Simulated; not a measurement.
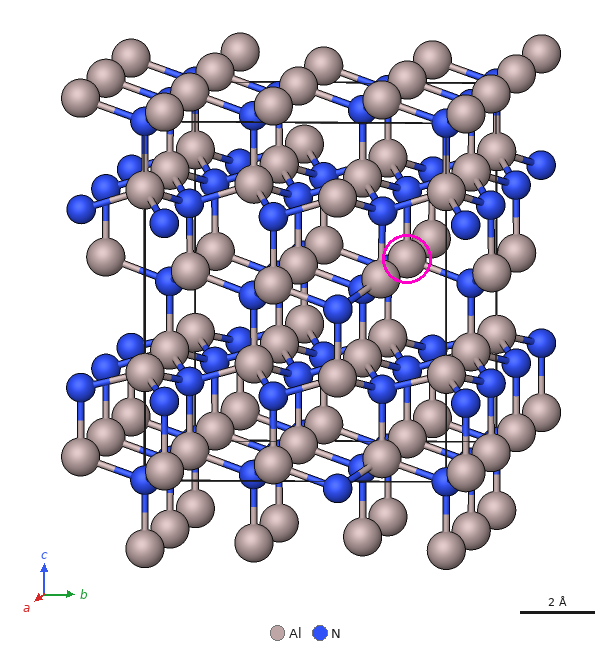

Shown here is a ball-and-stick view of the crystal, taken slightly off an axis. The lines enclose the cell (the run's own, in a reduced setting); boundary atoms appear with their images. Atoms outside the box are added where they are bonded to one inside.

The composition is Al24N23.

Q: Which atoms are bonded to N?

A: Four Al in a tetrahedral arrangement at about 1.9 Å.

Q: Describe the circled atom and its bonds.

A: It is an aluminium atom, bonded to four N in a tetrahedral arrangement at about 1.9 Å.

Q: Is the bonded network molecular, chain-like, layered or three-dimensional?

A: The bonds build a three-dimensional framework.

The cell started as a structure as deposited in the Crystallography Open Database, repeated into a supercell with a point defect put in. The atoms were relaxed in a fixed cell with DFT, PBE, plane-wave PAW, scalar-relativistic.

At this level of theory the cell isn't at rest (compressed, at 5 GPa), so its distances can differ from those at equilibrium, the more so the softer the solid.

Cost: the run behind this (47 atoms in its input) needed 2 min (wall time) on 4 threads of Intel Xeon 6975P-C (Granite Rapids), with a peak memory of 2.8 GiB. The command was `dft run input.yaml --threads 4 --pin off --max-ram 8192MiB --backend cpu --events-out ev --progress --plain --runs-dir out`. The host was shared, and the program was a development build.
